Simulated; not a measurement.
# Calculations on Nb3B4 and related structures

Part 1: Relaxation

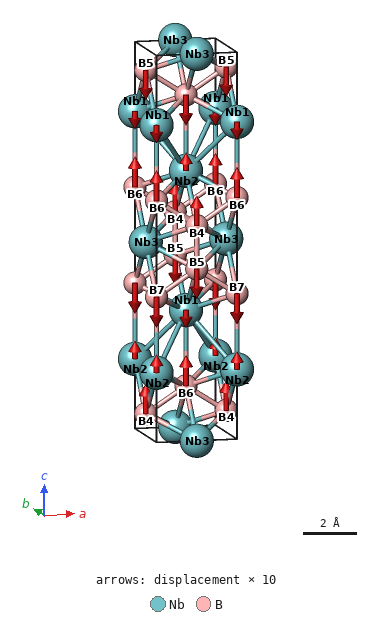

This is a relaxation of solid Nb$_{3}$B$_{4}$ (set up in Immm) (coarse preliminary run). The starting structure is drawn; red arrows show the displacements (the part carried along by the change of the cell is left out), 10 times their true length.

Style: ball-and-stick. Shown: the conventional cell (2 times the calculation's cell), slightly off an axis. Lengths and directions refer to the drawn axes.

These are results of an electronic-structure code, DFT PBE, scalar-relativistic, plane waves, PAW, not measurements. (plane-wave cutoff 420 eV; k-point mesh 8 × 8 × 8; occupations gaussian; smearing width 0.1 eV; no spin polarisation; cell and atoms relaxed; force threshold 0.05 eV/Å; at most 80 steps)

> Atoms of which element are displaced furthest, and by how much?

Boron: up to 0.12 Å, against 0.07 Å for niobium.

> What happened in the run?

After 4 accepted moves (5 points after the start) the energy has fallen by 0.585 eV per cell of the calculation. The largest force component goes from 2.7 to 0.013 eV/Å. Pressure: −7.15 GPa at the start and −0.04 GPa at the end. The SCF was repeated once at an unchanged geometry on a basis and grid sized afresh for the cell, which shifted the energy by 2.1 meV per cell of the calculation at most. The largest moves relative to the cell, 0.12 Å, are those of B6 and B7. B7 goes along −c. Largest moves by element: B 0.12 Å, Nb 0.07 Å. The volume changes by −4.2 %, with a 3.137 → 3.150 Å (+0.4 %), b 3.305 → 3.311 Å (+0.2 %), c 14.820 → 14.117 Å (−4.7 %). Near-neighbour distances that change, for instance: Nb1–B6 2.905 → 2.578 Å, B4–B5 1.660 → 1.812 Å, Nb1–Nb2 3.082 → 2.931 Å, Nb1–B5 2.471 → 2.377 Å. The space group stays Immm (No. 71).

Part 2: Relaxation

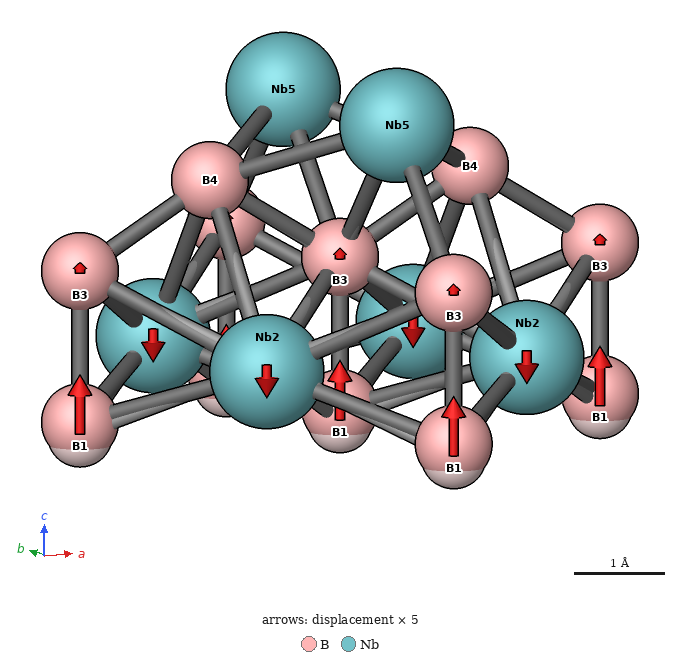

A relaxation of a slab of composition Nb$_{2}$B$_{3}$ (cut from the Immm phase). The starting structure is drawn faded, the final one solid; red arrows show the displacements, magnified 5 times.

A ball-and-stick model of the atoms within 4.2 Å of the atom that moves most (axes of the 3 × 2 repeat of the cell, outlined in the plane, without the vacuum), seen slightly off an axis.

Case: (0 0 1) slab, atoms relaxed. The slab is the (0 0 1) face of Nb3B4.

Method: DFT PBE, scalar-relativistic, plane waves, PAW. Settings: plane-wave cutoff 420 eV; k-point mesh 11 × 10 × 1; occupations gaussian; smearing width 0.1 eV; no spin polarisation; dipole correction; atoms relaxed in a fixed cell; force threshold 0.02 eV/Å; at most 60 steps.

Q: Atoms of which element are displaced furthest, and by how much?

A: Boron: up to 0.14 Å, against 0.08 Å for niobium.

Q: What happened in the run?

A: After 4 accepted moves (5 points after the start) the energy has fallen by 0.324 eV per cell of the calculation. The largest force component goes from 1.7 to 0.013 eV/Å. 1 step only repeated the SCF at the same geometry. The largest moves relative to the layer's centre, 0.14 Å, are those of B1 and B10. B1 goes along the normal (+c). By element the largest moves are B 0.14 Å, Nb 0.08 Å. The cell doesn't change. Among the contacts that change: B1–B3 1.815 → 1.705 Å, Nb2–Nb5 3.050 → 3.123 Å, B1–Nb2 2.458 → 2.387 Å, Nb2–B4 2.495 → 2.564 Å. Among the angles between lasting bonds that change: Nb2–B1–Nb2 136.7° → 146.2°, Nb2–B1–B3 68.3° → 73.1°, Nb2–B1–Nb2 84.6° → 87.8°.

Part 3: A change

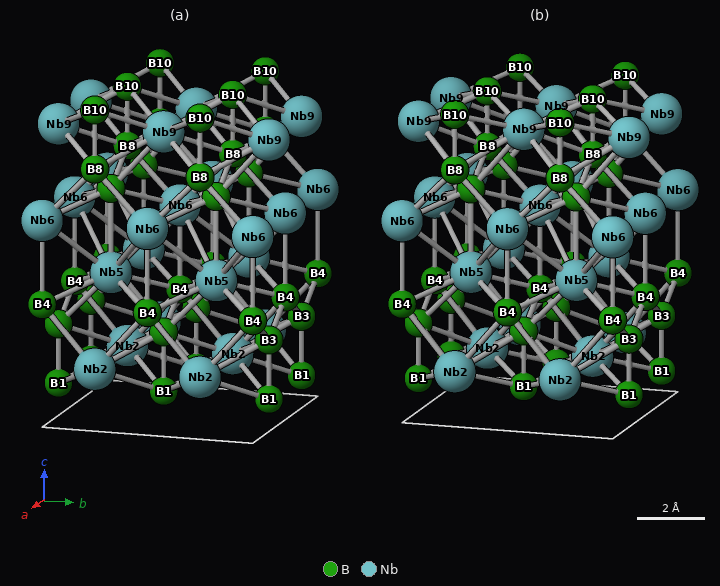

Left: a (0 0 1) slab of Nb3B4 as cut from the relaxed bulk. Right: the same structure after one change, at the same scale. A ball-and-stick model of the 2 × 2 repeat of the cell, outlined in the plane, without the vacuum, seen slightly off an axis.

Level of theory: DFT PBE, scalar-relativistic, plane waves, PAW. Settings: plane-wave cutoff 420 eV; occupations gaussian; smearing width 0.1 eV; no spin polarisation. The k-mesh is chosen for each cell (11×10×5, 11×10×1).

The atoms of the slab are relaxed at the bulk's in-plane cell.

Question: What does the change do?

Answer: The slab isn't stoichiometric; relaxing it gains 0.249 J/m². The top spacing, between the B and Nb planes, goes from 0.91 to 0.69 Å (−23.6 %), the bottom one (B to Nb) from 0.91 to 0.69 Å (−23.6 %). The work function of the top face goes from 5.35 to 5.21 eV. The cell stays as it was. The largest moves relative to the layer's centre, 0.14 Å, are those of B atoms. By element the largest moves are B 0.14 Å, Nb 0.08 Å. Near-neighbour distances before and after: B–B 1.815 → 1.705 Å, B–Nb 2.458 → 2.387 to 2.498 Å, B–Nb 2.495 → 2.564 Å, B–Nb 2.583 → 2.561 Å.

Wall-clock times, where recorded: PBE single point (2 runs, 7 to 10 atoms), 30 to 36 s each; PBE cell relaxation (7 atoms), 83 s; PBE relaxation (10 atoms), 4.2 min. They ran on one thread (processor not recorded). The times give a sense of scale, and aren't a controlled comparison. The program was a development build.
